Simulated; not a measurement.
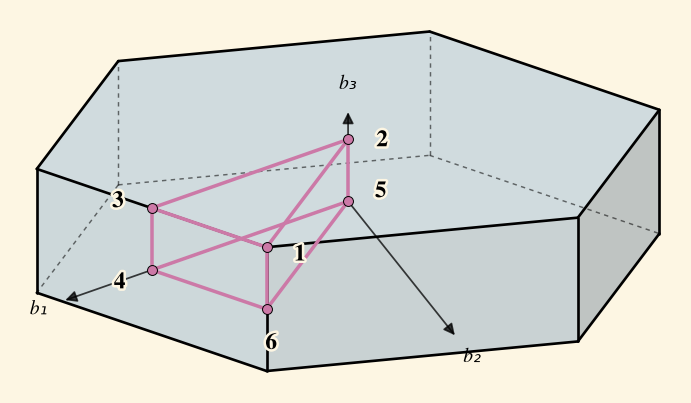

Crystal: Nb, the input geometry of an electronic-structure calculation (not necessarily at equilibrium); the starting structure was generated, so it need not be a known form of this composition. The first Brillouin zone of a primitive hexagonal lattice (hP; extended symbol hP2) is drawn with its special points numbered. Geometry calculated from the standardised cell; symmetry tolerance 0.002 Å.

a = 2.859 Å, b = 2.859 Å, c = 10.497 Å, α = 90.00°, β = 90.00°, γ = 120.00°.

Labels and path follow the convention of Hinuma et al. (2017), as computed by seekpath; the arrows show the directions of the reciprocal primitive vectors b₁, b₂, b₃, in which coordinates are given.

Q: Which special point is each number?

A:
```csv
no.,label,coordinates
1,H,"(1/3, 1/3, 1/2)"
2,A,"(0, 0, 1/2)"
3,L,"(1/2, 0, 1/2)"
4,M,"(1/2, 0, 0)"
5,Γ,"(0, 0, 0)"
6,K,"(1/3, 1/3, 0)"
```

Time and hardware: the calculation behind this (4 atoms in its input) took 30 s (wall time) on one thread of Intel Xeon Platinum 8259CL (Skylake/Cascade Lake). The host was shared, and the program was a development build.
